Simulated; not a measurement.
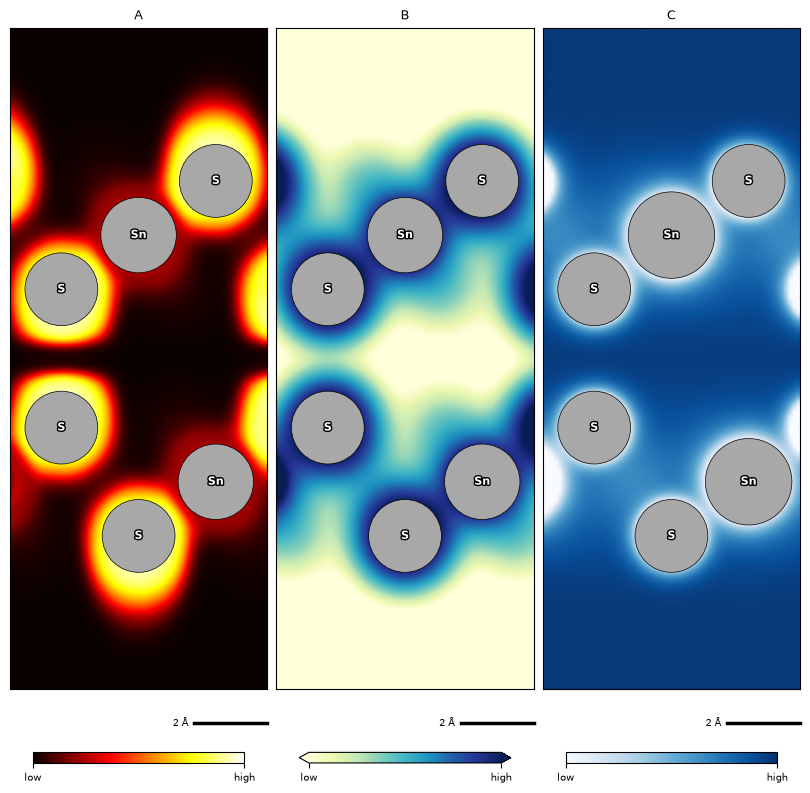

SnS2 (slab): 3 fields on the (110) plane of the calculation cell, a cut from vacuum to vacuum, with unlabelled colour scales. Grey discs cover the atomic cores.

A point of a scan over the structure, not its minimum.

These are results of DFT PBE+D3(BJ), scalar-relativistic, plane waves, PAW, not measurements.

```cif
data_structure
_symmetry_space_group_name_H-M 'P 1'
_symmetry_Int_Tables_number 1
_cell_length_a 3.6646
_cell_length_b 3.6646
_cell_length_c 23.4365
_cell_angle_alpha 90.000
_cell_angle_beta 90.000
_cell_angle_gamma 120.000
_cell_volume 272.58
loop_
_atom_site_label
_atom_site_type_symbol
_atom_site_fract_x
_atom_site_fract_y
_atom_site_fract_z
_atom_site_occupancy
S1 S 0.00000 0.00000 0.19201 1
Sn1 Sn 0.33333 0.66667 0.25533 1
S2 S 0.66667 0.33333 0.31866 1
S3 S 0.66667 0.33333 0.48037 1
Sn2 Sn 0.00000 0.00000 0.54370 1
S4 S 0.33333 0.66667 0.60702 1
```

Question: Which field does each panel show? The fields are: electron localisation function, electrostatic potential energy of an electron and valence pseudo-density.

Answer: Panel A: electron localisation function. Panel B: valence pseudo-density. Panel C: electrostatic potential energy of an electron (low next to the atoms, rising into the space between them). From the grid: Sn–S (2.58 Å): ρ is about 0.44 e/Å³ halfway; the ELF peaks at about 0.85 in the valence shell of S, 0.8 Å from its nucleus, and is about 0.55 at the midpoint.

Time and hardware: the PBE+D3(BJ) single point behind this (6 atoms in its input) took 7.8 s on 4 threads of Arm Neoverse N1, with a peak memory of 0.57 GiB. Launch command: `dft run input.yaml --threads 4 --pin off --max-ram 12288MiB --backend cpu --events-out ev --progress --plain --runs-dir out`. The host was shared with other jobs. The program was a development build.
